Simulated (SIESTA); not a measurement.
## A series of single points on PtTe

System: PtTe (P6₃/mmc, 4 atoms in the cell).
Method: Kohn-Sham DFT of a periodic cell, LDA, PseudoDojo 0.4 standard, converted to PSML, no spin polarisation (SIESTA 5.4.2).

The 7 runs differ only in the geometry, by an even scaling of the cell at fixed fractional positions. The structure derives from a Materials Project entry.

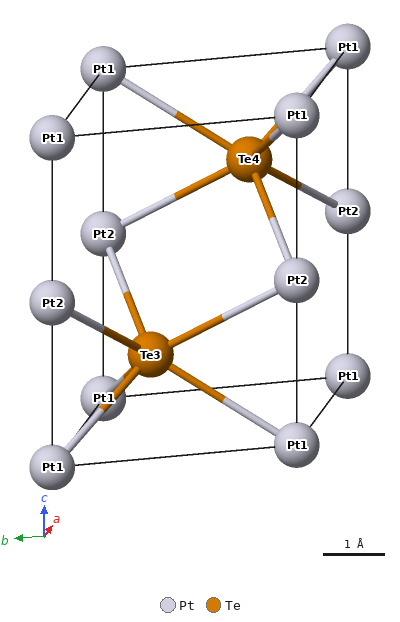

Figure 1. The structure of run 4 (ball-and-stick view of the cell of the calculation, seen at an oblique angle; atoms are numbered from 1 in the order of the input). An atom can appear more than once, as a periodic image.

### Input of run 4
```
SystemName                      TePt
SystemLabel                     TePt
NumberOfSpecies                 2
NumberOfAtoms                   4
%block ChemicalSpeciesLabel
  1  78 Pt
  2  52 Te
%endblock ChemicalSpeciesLabel

LatticeConstant                 1.0 Ang
%block LatticeVectors
     4.2628798384     0.0000000000     0.0000000000
    -2.1314399192     3.6917622333     0.0000000000
     0.0000000000     0.0000000000     5.6617710000
%endblock LatticeVectors
AtomicCoordinatesFormat         Fractional
%block AtomicCoordinatesAndAtomicSpecies
     0.0000000000     0.0000000000     0.0000000000  1  Pt
     0.0000000000     0.0000000000     0.5000000000  1  Pt
     0.3333333333     0.6666666667     0.2500000000  2  Te
     0.6666666667     0.3333333333     0.7500000000  2  Te
%endblock AtomicCoordinatesAndAtomicSpecies

%block kgrid.MonkhorstPack
    7   0   0  0.0
    0   7   0  0.0
    0   0   5  0.0
%endblock kgrid.MonkhorstPack
XC.Functional                   LDA
XC.Authors                      PW92
PAO.BasisSize                   DZP
PAO.EnergyShift                 0.003 Ry
Mesh.Cutoff                     800 Ry
OccupationFunction              FD
ElectronicTemperature           0.05 eV
MaxSCFIterations                120
SCF.MustConverge                false
SCF.Mixer.Method                Pulay
SCF.Mixer.Weight                0.25
SCF.Mixer.History               8
SCF.DM.Tolerance                5.0e-05
SCF.H.Tolerance                 1.0e-03 eV
WriteForces                     true
Charge.Mulliken                 end
BandLinesScale                  ReciprocalLatticeVectors
%block BandLines
    1    0.000000   0.000000   0.000000  \Gamma
   11    0.500000   0.000000   0.000000  M
    6    0.333333   0.333333   0.000000  K
   12    0.000000   0.000000   0.000000  \Gamma
    7    0.000000   0.000000   0.500000  A
   11    0.500000   0.000000   0.500000  L
    6    0.333333   0.333333   0.500000  H
   12    0.000000   0.000000   0.500000  A
    1    0.500000   0.000000   0.500000  L
    7    0.500000   0.000000   0.000000  M
    1    0.333333   0.333333   0.000000  K
    7    0.333333   0.333333   0.500000  H
%endblock BandLines
%block PAO.Basis
  Pt 5
  n=5 0 2
    2.732 0.000
  n=6 0 2
    7.210 0.000
  n=5 1 2
    3.260 0.000
  n=6 1 1
    7.210
  n=5 2 2
    5.681 0.000
  Te 4
  n=5 0 2
    5.613 0.000
  n=5 1 2
    7.253 0.000
  n=4 2 2
    3.260 0.000
  n=5 2 1
    7.253
%endblock PAO.Basis
```

Command:
```bash
siesta < TePt.fdf > TePt.out 2>&1
```

Lattice vectors (Å) and fractional positions of run 4:
```
   4.262880    0.000000    0.000000
  -2.131440    3.691762    0.000000
   0.000000    0.000000    5.661771
Pt  0.000000  0.000000  0.000000
Pt  0.000000  0.000000  0.500000
Te  0.333333  0.666667  0.250000
Te  0.666667  0.333333  0.750000
```

Run 5 has the same physical settings and fractional positions; its lattice vectors (Å) are:
```
   4.291112    0.000000    0.000000
  -2.145556    3.716212    0.000000
   0.000000    0.000000    5.699267
```

### Results, with one run withheld

```csv
run,volume per atom (Å³),"free energy per atom, from the lowest run given (meV)",pressure (GPa)
1,20.939,5.42,3.69
2,21.385,0.00,0.30
3,21.830,3.43,−2.70
4,22.276,14.65,−5.29
5,22.721,?,?
6,23.167,56.46,−9.55
7,23.612,85.52,−11.28
```

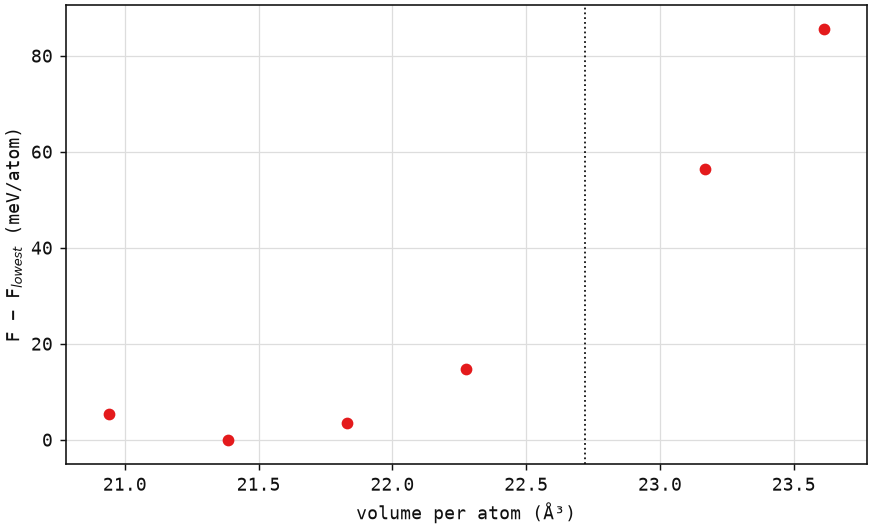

Figure 2. Free energy per atom of the runs given; the dotted line marks run 5.

Estimate the energy of run 5 from the others.

A cubic polynomial in V^(−2/3) (the Birch–Murnaghan form), fitted to the 6 runs given, misses them by at most 0.02 meV per atom. With x = V^(−2/3) − 0.12672 Å⁻², it reads F = 11.269 − 7691.3 x + 1.2885e+06 x² + 7.0575e+06 x³ (meV per atom). At run 5 it gives 32.56 meV per atom, and the run itself gives 32.61. The slope of the fit gives a pressure −dF/dV of −7.57 GPa there, and the run prints −7.55 GPa. The fit has its minimum at 21.425 Å³ per atom, where V d²F/dV² gives 151 GPa. Cell shape and fractional positions are held, so this is the stiffness under even scaling; the relaxed bulk modulus wasn't computed.

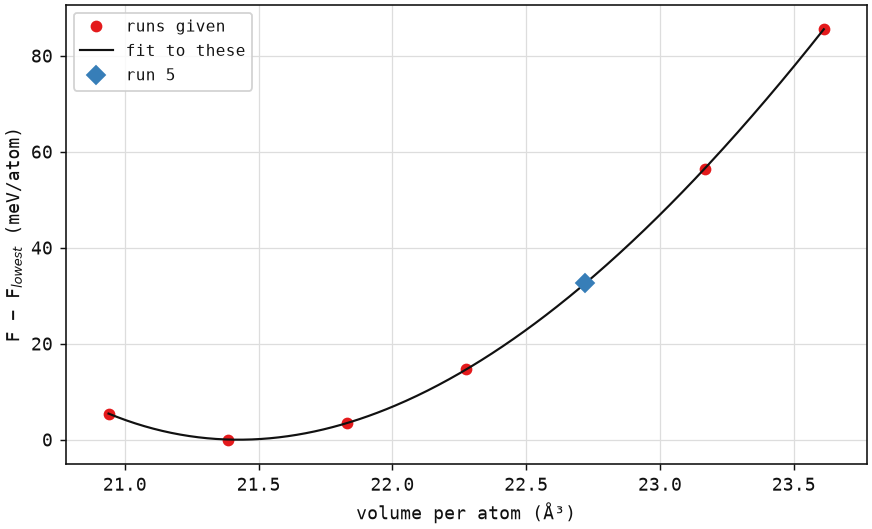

Figure 3. The fit and the withheld run.

### Some lines of the output (run 5)
```
[...]
outcell: Cell volume (Ang**3)        :     90.8844
stepf: Fermi-Dirac step function
siesta: Etot    =    -12799.036174
siesta: FreeEng =    -12799.057862
        iscf     Eharris(eV)        E_KS(eV)     FreeEng(eV)     dDmax    Ef(eV) dHmax(eV)
siesta: E_KS(eV) =           -12805.4104
siesta: E_KS - E_eggbox =    -12805.4104
siesta: Etot    =    -12805.410414
siesta: FreeEng =    -12805.433276
siesta:         Fermi =      -3.832057
siesta: Cell volume =         90.884388 Ang**3
    Orbital volume contribution        =           3.586305 eV
```

Notes: Points of doubt noted for this run: mulliken charges of long orbitals. Spin–orbit coupling is left out, which matters for Pt. With a small basis of atomic orbitals these values can differ much from converged plane-wave results.

Wall-clock times with 4 atoms in the input: LDA single point (6 runs), 61 to 69 s each; LDA band structure, 64 s. They ran on one thread of Arm Neoverse V1. This isn't a like-for-like benchmark. The hosts were shared with other jobs.
